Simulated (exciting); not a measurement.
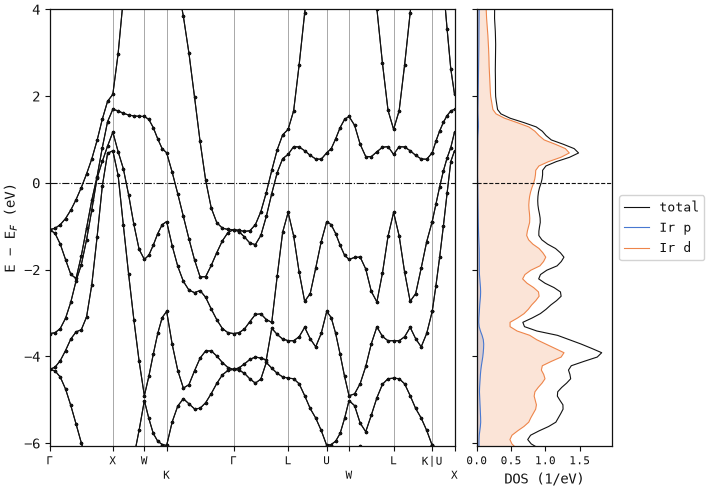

Band structure and density of states. Energies are counted from the Fermi level. The partial curves are projected inside the muffin-tin spheres; the rest of the total lies in parts that aren't drawn and between the spheres.

Structure: fcc Ir, space group Fm-3m, 1 atom in the primitive cell; cubic a = 3.831 Å.

Computed with exciting: LDA, all-electron LAPW+lo, shipped species files, valence relativity iora*, spin-orbit coupling, no magnetisation, 9×9×9 k mesh, Fermi-Dirac smearing of 0.05 eV.

**Is there a gap at the Fermi level?**

A metal: 8 spinor bands cross the Fermi level along this path (the two partners of a degenerate pair count as two).

**Which states dominate at the Fermi level?**

By projected weight, the states within 0.3 eV of the Fermi level are Ir d almost alone (inside the spheres).

The k mesh is thin for a metal, so its Fermi level is uncertain by some hundredths of an eV. The k mesh is thin for a density of states, so fine features aren't converged. Bands are joined in order of energy, so crossings between the computed points show as kinks or gaps.

Cost: the LDA band structure with spin-orbit coupling behind this needed 2.2 min of wall time on one thread of Arm Neoverse V2. The command was `OMP_NUM_THREADS=1 exciting_smp`. The host was shared with other jobs, which can slow a run.
